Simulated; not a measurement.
**C: a changed input and its effect**

System: C (R-3m, 8 atoms in the cell).
Method of the first run: DFT, LDA, dispersion d3bj, plane waves, PAW, no spin polarisation.

The structure derives from an entry of the Crystallography Open Database. Text and figures count atoms from 1; the logs count them from 0 in places.

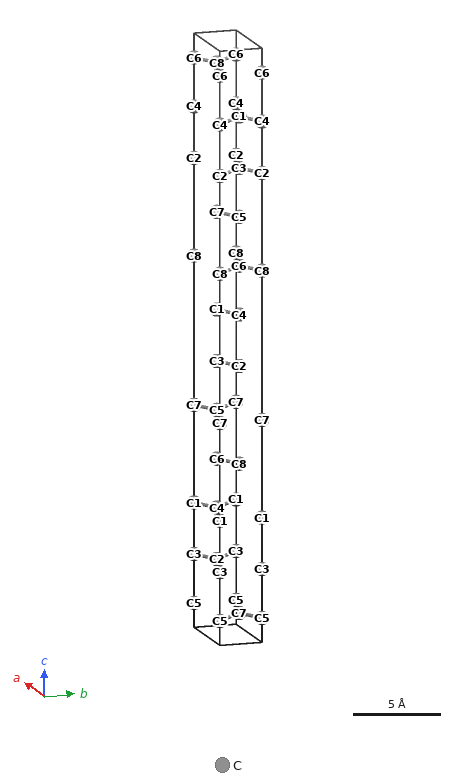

The structure as given in the input (ball-and-stick view of the cell 3 times as large as that of the calculation, set on its symmetry axes, seen at an oblique angle; atoms are numbered from 1 in the order of the input). Near neighbours in the crystal (not all of them lie inside the picture): C has 3 C at 1.42 Å.

## The input, the first run
```yaml
crystal:
  lattice:
    - [1.2324456728, 0.7115528409, 13.6728678587]
    - [-1.2324456728, 0.7115528409, 13.6728678587]
    - [0.0, -1.4231056819, 13.6728678587]
  atoms:
    - { symbol: C, position: [0.2099909288, 0.2099909288, 0.2099909288] }
    - { symbol: C, position: [0.7900090712, 0.7900090712, 0.7900090712] }
    - { symbol: C, position: [0.1233328182, 0.1233328182, 0.1233328182] }
    - { symbol: C, position: [0.8766671818, 0.8766671818, 0.8766671818] }
    - { symbol: C, position: [0.0410447178, 0.0410447178, 0.0410447178] }
    - { symbol: C, position: [0.9589552822, 0.9589552822, 0.9589552822] }
    - { symbol: C, position: [0.3743786448, 0.3743786448, 0.3743786448] }
    - { symbol: C, position: [0.6256213552, 0.6256213552, 0.6256213552] }
basis:
  ecutwfc: 420
kpoints:
  mp_grid: { grid: [18, 18, 18] }
hamiltonian:
  xc: lda
  dispersion: d3bj
scf:
  occupations: { method: gaussian, width: 0.1 }
output:
  forces: true
  eigenvalues: true
  stress: true
```

Command:
```bash
dft run input.yaml --threads 4 --pin off --max-ram 9216MiB --backend cpu --events-out ev --progress --plain --runs-dir out
```

Hardware: 4 threads of Intel Xeon @ 2.70GHz, 189 GiB of memory available, shared host.

## Output, shortened to warnings, some set-up lines, iterations and results (the first run)
```
Warning: the engine holds no damping parameters fitted to this dispersion correction and functional, so the run takes those fitted to pbe (hamiltonian.dispersion, under Limitations)
Basis set: ecut = 420 eV, 1347 PW (Γ), FFT grids on a1−a3, a2−a3, a3
Symmetry: 12 space group operations
k-points: 580 of 5832
Initial density: superposition of atomic densities (neutral atoms: chi_scale 0, normalization atom), corrected by the library's trained network
[...]
SCF iter   1: F=—  HF=-1945.036533 eV  |F-HF|=—  |Δ(HF+E_count)|=         —  Δρ=6.01e-3  dr2=9.66e-3  ethr=1.77e-3  ⟨swp⟩=5.9  Hψ=66653  notcnv=0  defer=88
SCF iter   2: F=—  HF=-1945.035280 eV  |F-HF|=—  |Δ(HF+E_count)|=   1.25e-3  Δρ=1.26e-3  dr2=2.69e-3  ethr=3.02e-5  ⟨swp⟩=2.4  Hψ=26640  notcnv=0  defer=144
SCF iter   3: F=—  HF=-1945.035301 eV  |F-HF|=—  |Δ(HF+E_count)|=   2.08e-5  Δρ=1.20e-3  dr2=2.71e-3  ethr=8.41e-6  ⟨swp⟩=2.2  Hψ=22427  notcnv=0  defer=27
SCF iter   4: F=—  HF=-1945.034680 eV  |F-HF|=—  |Δ(HF+E_count)|=   6.21e-4  Δρ=4.48e-4  dr2=3.78e-4  ethr=8.41e-6  ⟨swp⟩=4.1  Hψ=36848  notcnv=0  defer=283
SCF iter   5: F=—  HF=-1945.034578 eV  |F-HF|=—  |Δ(HF+E_count)|=   1.02e-4  Δρ=1.59e-4  dr2=2.43e-5  ethr=1.18e-6  ⟨swp⟩=2.1  Hψ=22092  notcnv=0  defer=272
SCF iter   6: F=—  HF=-1945.034572 eV  |F-HF|=—  |Δ(HF+E_count)|=   6.15e-6  Δρ=2.80e-5  dr2=5.98e-7  ethr=7.58e-8  ⟨swp⟩=2.3  Hψ=19758  notcnv=0  defer=272
SCF iter   7: F=-1945.034572 eV  HF=-1945.034572 eV  |F-HF|=2.73e-8  |Δ(HF+E_count)|=   1.14e-7  Δρ=8.10e-6  dr2=3.78e-8  ethr=3.13e-10  ⟨swp⟩=14.5  Hψ=91974  notcnv=0
SCF 1 converged in 7 iterations: F = -1945.034572 eV  dr2 = 3.78e-8
SCF converged after 7 iterations
Free energy (F): -1945.034572 eV
Harris-Foulkes:  -1945.034572 eV  (|F-HF|=2.73e-8)
Internal energy: -1945.033639 eV  (E = F + TS)
E sigma→0 (E₀):  -1945.034106 eV
Entropy (-TS):   -0.000933 eV (-0.117 meV/atom)
Fermi energy:    6.480238 eV
--- Per-component energies (eV) ---
  E_band       = -81.631267
  E_kinetic    = 726.370863
  E_local      = -1274.872300  (includes V_loc(G=0)·N_el)
  E_nonlocal   = 227.027996
  E_hartree    = 386.614276
  E_xc         = -379.756976
  E_vxc        = -472.113962  (∫ρ·V_xc dr)
  E_paw        = -735.058483  (= ΣΔE_a)
  E_vpaw       = -61.272924  (= ΣTr[D̂ρ^β])
  E_aug_tail   = 0.000075  (compensation charges beyond the density's cutoff)
  E_ewald      = -894.637895
  E_disp       = -1.223855  (pairwise vdW)
  E_core_change = 0.502660  (= ΣΔE_core)
  E_smearing   = -0.000933  (= −TS)
  E_closure    = 0.000000  (closes the sum)
  Σ components = -1945.034572   (vs F -1945.034572, Δ=0.00e0)
--- Forces (eV/Å), atoms counted from 1 ---
  atom   1  C      0.00000000    -0.00000000     0.01311364
  atom   2  C      0.00000000     0.00000000    -0.01311364
  atom   3  C      0.00000000     0.00000000    -0.01516814
  atom   4  C      0.00000000    -0.00000000     0.01516814
  atom   5  C      0.00000000    -0.00000000    -0.00009586
  atom   6  C      0.00000000     0.00000000     0.00009586
  atom   7  C     -0.00000000     0.00000000     0.00000631
  atom   8  C      0.00000000    -0.00000000    -0.00000631
  max |Σ_I F_I| component: 1.85e-17 eV/Å
--- Stress (GPa, compression-positive) ---
      -10.410116      -0.000000       0.000000
       -0.000000     -10.410116      -0.000000
        0.000000      -0.000000      -3.468851
  P = ⅓ Tr σ = -8.0964 GPa (-80.964 kbar)
```

For the second run the input was changed thus:
```diff
-  mp_grid: { grid: [18, 18, 18] }
+  mp_grid: { grid: [9, 9, 9] }
-  xc: lda
+  xc: pbe
+  mixing: { algorithm: broyden, beta: 0.1 }
```

What does this change do to the results?

The total energies belong to different methods, so their difference says nothing on which is more stable or more accurate. The pressure goes from −8.10 to 0.01 GPa. The functional changes from LDA to PBE. The SCF takes 9 iterations against 7. The irreducible k-points go from 580 to 85. On the same kind of shared host the second run took about 0.19 times as long.

## Output, shortened to warnings, some set-up lines, iterations and results (the second run)
```
Basis set: ecut = 420 eV, 1347 PW (Γ), FFT grids on a1−a3, a2−a3, a3, exchange–correlation on 36×36×192 points (8 copies of the dense FFT grid, shifted against one another)
Symmetry: 12 space group operations
k-points: 85 of 729
Initial density: superposition of atomic densities (neutral atoms: chi_scale 0, normalization atom), corrected by the library's trained network
[...]
SCF iter   1: F=—  HF=-2008.635032 eV  |F-HF|=—  |Δ(HF+E_count)|=         —  Δρ=2.73e-3  dr2=7.15e-3  ethr=1.77e-3  ⟨swp⟩=5.9  Hψ=9778  notcnv=0  defer=13
SCF iter   2: F=—  HF=-2008.635087 eV  |F-HF|=—  |Δ(HF+E_count)|=   5.57e-5  Δρ=2.47e-3  dr2=5.69e-3  ethr=2.24e-5  ⟨swp⟩=1.5  Hψ=3065  notcnv=0  defer=15  κ⁻¹=1.0e0(r=1)
SCF iter   3: F=—  HF=-2008.635027 eV  |F-HF|=—  |Δ(HF+E_count)|=   6.04e-5  Δρ=6.28e-4  dr2=2.88e-4  ethr=1.78e-5  ⟨swp⟩=2.1  Hψ=3114  notcnv=0  defer=1  κ⁻¹=7.9e-4(r=2)
SCF iter   4: F=—  HF=-2008.634953 eV  |F-HF|=—  |Δ(HF+E_count)|=   7.43e-5  Δρ=5.45e-4  dr2=1.82e-4  ethr=9.00e-7  ⟨swp⟩=4.2  Hψ=5374  notcnv=0  defer=58  κ⁻¹=5.8e-4(r=3)
SCF iter   5: F=—  HF=-2008.635066 eV  |F-HF|=—  |Δ(HF+E_count)|=   1.14e-4  Δρ=2.70e-4  dr2=4.12e-5  ethr=5.69e-7  ⟨swp⟩=2.6  Hψ=3872  notcnv=0  defer=68  κ⁻¹=2.4e-5(r=4)
SCF iter   6: F=—  HF=-2008.635070 eV  |F-HF|=—  |Δ(HF+E_count)|=   3.39e-6  Δρ=2.24e-4  dr2=2.78e-5  ethr=1.29e-7  ⟨swp⟩=1.0  Hψ=1764  notcnv=0  defer=68  κ⁻¹=2.4e-5(r=5)
SCF iter   7: F=—  HF=-2008.635070 eV  |F-HF|=—  |Δ(HF+E_count)|=   7.47e-7  Δρ=3.66e-5  dr2=4.15e-7  ethr=8.69e-8  ⟨swp⟩=2.3  Hψ=3197  notcnv=0  defer=68  κ⁻¹=2.5e-7(r=6)
SCF iter   8: F=—  HF=-2008.635071 eV  |F-HF|=—  |Δ(HF+E_count)|=   2.61e-7  Δρ=2.73e-5  dr2=2.10e-7  ethr=3.13e-10  ⟨swp⟩=20.6  Hψ=13200  notcnv=0  κ⁻¹=2.2e-7(r=7)
SCF iter   9: F=-2008.635071 eV  HF=-2008.635071 eV  |F-HF|=7.27e-8  |Δ(HF+E_count)|=   5.08e-7  Δρ=9.97e-6  dr2=4.49e-8  ethr=3.13e-10  ⟨swp⟩=6.4  Hψ=8797  notcnv=0
SCF 1 converged in 9 iterations: F = -2008.635071 eV  dr2 = 4.49e-8
SCF converged after 9 iterations
Stability not checked: this state was not tested for a lower state beside it, because the mixer in use, unlike msr1, does not test its closes by its own steps (another_mixer; see scf.mixing.algorithm and scf.lower_state_search)
Free energy (F): -2008.635071 eV
Harris-Foulkes:  -2008.635071 eV  (|F-HF|=7.27e-8)
Internal energy: -2008.631256 eV  (E = F + TS)
E sigma→0 (E₀):  -2008.633164 eV
Entropy (-TS):   -0.003815 eV (-0.477 meV/atom)
Fermi energy:    6.774740 eV
--- Per-component energies (eV) ---
  E_band       = -75.177488
  E_kinetic    = 727.550778
  E_local      = -1268.647809  (includes V_loc(G=0)·N_el)
  E_nonlocal   = 218.452183
  E_hartree    = 388.762876
  E_xc         = -384.122370
  E_vxc        = -475.611509  (∫ρ·V_xc dr)
  E_paw        = -794.765225  (= ΣΔE_a)
  E_vpaw       = -54.443911  (= ΣTr[D̂ρ^β])
  E_aug_tail   = 0.000061  (compensation charges beyond the density's cutoff)
  E_ewald      = -894.637895
  E_disp       = -1.223855  (pairwise vdW)
  E_smearing   = -0.003815  (= −TS)
  E_closure    = -0.000000  (closes the sum)
  Σ components = -2008.635071   (vs F -2008.635071, Δ=0.00e0)
--- Forces (eV/Å), atoms counted from 1 ---
  atom   1  C      0.00000000     0.00000000    -0.01334911
  atom   2  C     -0.00000000    -0.00000000     0.01334911
  atom   3  C      0.00000000    -0.00000000     0.00378094
  atom   4  C      0.00000000     0.00000000    -0.00378094
  atom   5  C      0.00000000     0.00000000    -0.00199382
  atom   6  C      0.00000000    -0.00000000     0.00199382
  atom   7  C     -0.00000000    -0.00000000     0.00116805
  atom   8  C      0.00000000     0.00000000    -0.00116805
  max |Σ_I F_I| component: 3.04e-18 eV/Å
--- Stress (GPa, compression-positive) ---
        0.188671      -0.000000       0.000000
       -0.000000       0.188671       0.000000
        0.000000       0.000000      -0.339780
  P = ⅓ Tr σ = 0.0125 GPa (0.125 kbar)
```

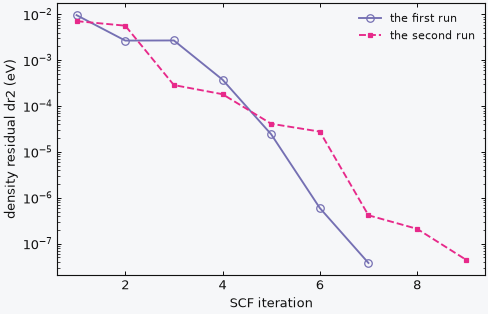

Convergence of the two runs: density residual dr2 against the SCF iteration. The first run takes 7 iterations in all, and the second run takes 9.

## The two runs side by side

```csv
quantity,the first run,the second run
outcome,converged,converged
free energy per atom (eV),−243.1293,−251.0794
"energy per atom, smearing taken to zero (eV)",−243.1293,−251.0791
gap on the mesh (eV),0.00,0.00
pressure (GPa),−8.10,0.01
largest force (eV/Å),0.015,0.013
SCF iterations,7,9
irreducible k-points,580,85
plane waves at Γ,1347,1347
wall time (shared host),19 s,3.7 s
```

For the first run: Warnings: the dispersion correction has no parameters fitted for this combination and takes those fitted for PBE. For the second run: These settings are looser than, or depart from, a standard set-up, so the numbers are not reference values for this system.
